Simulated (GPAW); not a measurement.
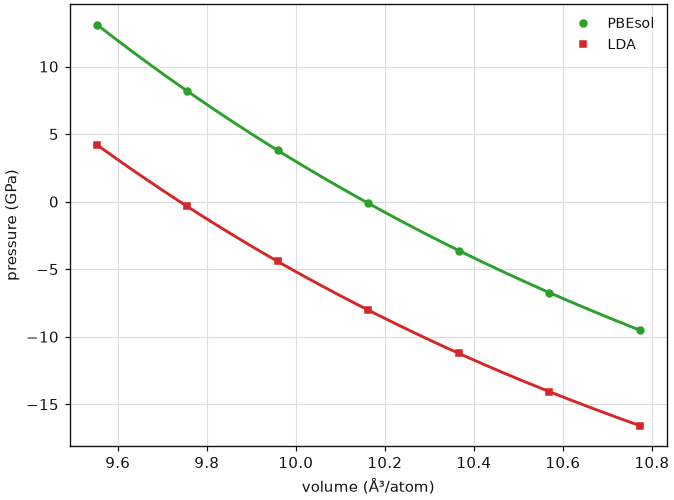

Plotted: pressure against volume, with one curve for each functional, for CuO (space group Cc).

Computed with GPAW 26.7.0: PAW DFT in plane waves, on a grid or in atomic orbitals, no spin polarisation; energies at scaled volumes of the given cell, shape and fractions fixed, counted from the fit's minimum, third-order Birch-Murnaghan fit. All runs: no spin polarisation.

- occupations: Fermi–Dirac
- smearing width: 0.05 eV
- wave cutoff: 800 eV

Settings that differ: PBEsol: k mesh 10×10×5, potentials PAW-data-sets-made-by gpaw-setup-for-the-functional; LDA: k mesh 6×6×4, potentials GPAW-PAW-data-sets-(gpaw-data-1.2.1).

Question: Order the curves by fitted equilibrium volume, smallest first.

Answer: LDA 9.777, PBEsol 10.196 Å³/atom.

Question: Order the curves by fitted bulk modulus, smallest first.

Answer: PBEsol 182.5, LDA 204.7 GPa.

Limits of the calculation: the atomic fractions, and in a volume scan the shape, are frozen while scaling, which makes layered, chain and framework solids too stiff.

The computed values:

PBEsol:
```
volume (Å³/atom)  pressure (GPa)
            9.55           13.11
            9.76            8.18
            9.96            3.79
           10.16           -0.12
           10.37           -3.62
           10.57           -6.73
           10.77           -9.51
```

LDA:
```
volume (Å³/atom)  pressure (GPa)
            9.55            4.21
            9.76           -0.36
            9.96           -4.43
           10.16           -8.03
           10.37          -11.23
           10.57          -14.06
           10.77          -16.58
```

Wall times with 4 atoms in the input: LDA equation of state, 2.7 min; PBEsol equation of state, 9.6 min. They ran on 4 MPI ranks of Arm Neoverse V2. This isn't a like-for-like benchmark. The hosts were shared with other jobs.
